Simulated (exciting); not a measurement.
# TiZn$_{3}$: 7 runs along one coordinate

System: TiZn$_{3}$ (Pm-3m, 4 atoms in the cell).
Method: Kohn-Sham DFT of a periodic cell, PBEsol, all-electron LAPW+lo, shipped species files, no spin polarisation (exciting sodium).

The 7 runs differ only in the geometry, by an even scaling of the cell at fixed fractional positions. The structure derives from a Materials Project entry.

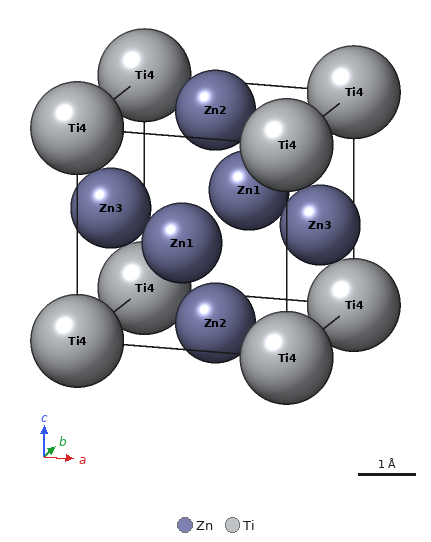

Figure 1. The structure of run 4 (spheres-only view of the cell of the calculation, seen slightly off an axis; atoms are numbered from 1 in the order of the input). An atom can appear more than once, as a periodic image.

### Input of run 4
```
<input>
  <title>TiZn3</title>
  <structure speciespath="./" tshift="false">
    <crystal scale="1">
      <basevect>7.333711921150 0.000000000000 0.000000000000</basevect>
      <basevect>0.000000000000 7.333711921150 0.000000000000</basevect>
      <basevect>0.000000000000 0.000000000000 7.333711921150</basevect>
    </crystal>
    <species speciesfile="Zn.xml" rmt="2">
      <atom coord="0.500000000000 0.000000000000 0.500000000000"/>
      <atom coord="0.500000000000 0.500000000000 0.000000000000"/>
      <atom coord="0.000000000000 0.500000000000 0.500000000000"/>
    </species>
    <species speciesfile="Ti.xml" rmt="2">
      <atom coord="0.000000000000 0.000000000000 0.000000000000"/>
    </species>
  </structure>
  <groundstate do="fromscratch" ngridk="7 7 7" rgkmax="9" gmaxvr="14" lmaxapw="10" lmaxmat="10" lmaxvr="8" xctype="GGA_PBE_SOL" stype="Fermi Dirac" swidth="0.00183747" nempty="18" ValenceRelativity="iora*" epsengy="1e-05" epspot="1e-05" maxscl="60" tforce="true" outputlevel="normal"/>
</input>
```

Command:
```bash
OMP_NUM_THREADS=1 exciting_smp
```

Lattice vectors (Å) and fractional positions of run 4:
```
   3.880833    0.000000    0.000000
   0.000000    3.880833    0.000000
   0.000000    0.000000    3.880833
Zn  0.500000  0.000000  0.500000
Zn  0.500000  0.500000  0.000000
Zn  0.000000  0.500000  0.500000
Ti  0.000000  0.000000  0.000000
```

Run 3 has the same physical settings and fractional positions; its lattice vectors (Å) are:
```
   3.854787    0.000000    0.000000
   0.000000    3.854787    0.000000
   0.000000    0.000000    3.854787
```

### Results, with one run withheld

```tsv
run	volume per atom (Å³)	free energy per atom, from the lowest run given (meV)
1	13.735	7.63
2	14.028	0.32
3	14.320	?
4	14.612	0.00
5	14.904	5.85
6	15.197	14.65
7	15.489	27.11
```

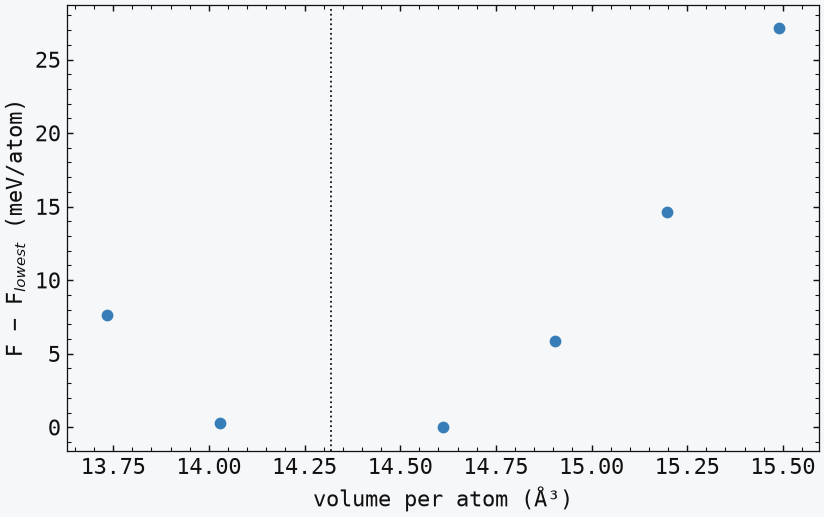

Figure 2. Free energy per atom of the runs given; the dotted line marks run 3.

Fit the runs given and predict run 3.

A cubic polynomial in V^(−2/3) (the Birch–Murnaghan form), fitted to the 6 runs given, misses them by at most 0.22 meV per atom. With x = V^(−2/3) − 0.16711 Å⁻², it reads F = 0.33669 − 1911.3 x + 3.9568e+05 x² + 8.2919e+05 x³ (meV per atom). At run 3 it gives −1.96 meV per atom, and the run itself gives −2.01. The fit has its minimum at 14.329 Å³ per atom, where V d²F/dV² gives 115 GPa: the bulk modulus at this level, since symmetry fixes the shape and the positions.

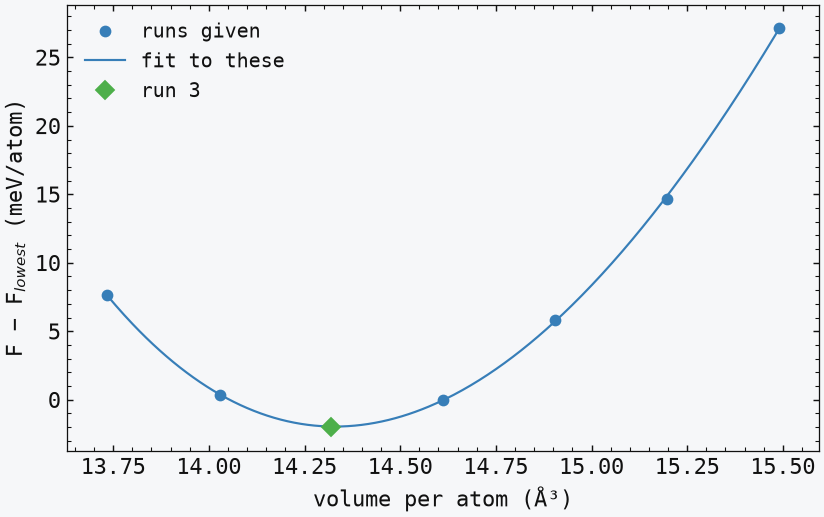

Figure 3. The fit and the withheld run.

### Some lines of the output (run 3)
```
[...]
 Absolute change in total energy   (target) :  0.163295E-03  ( 0.100000E-04)
 Total energy                               :     -6237.04686349
 Fermi energy                               :         0.30355491
 DOS at Fermi energy (states/Ha/cell)       :        99.33016118
 Absolute change in total energy   (target) :  0.321523E-03  ( 0.100000E-04)
 Total energy                               :     -6237.04686331
 Fermi energy                               :         0.30355490
 DOS at Fermi energy (states/Ha/cell)       :        99.33017571
 Absolute change in total energy   (target) :  0.175021E-06  ( 0.100000E-04)
 Total energy                               :     -6237.04686293
 DOS at Fermi energy (states/Ha/cell)       :        99.33016431
 Absolute change in total energy   (target) :  0.383207E-06  ( 0.100000E-04)
 Total energy                               :     -6237.04686231
 DOS at Fermi energy (states/Ha/cell)       :        99.33016841
```

Wall times with 4 atoms in the input: PBEsol equation of state (6 runs), 4.5 to 5.7 min each; PBEsol single point, 5.1 min. They ran on one thread of Arm Neoverse V1. The times give a sense of scale, and aren't a controlled comparison. The hosts were shared, so the times are rough.
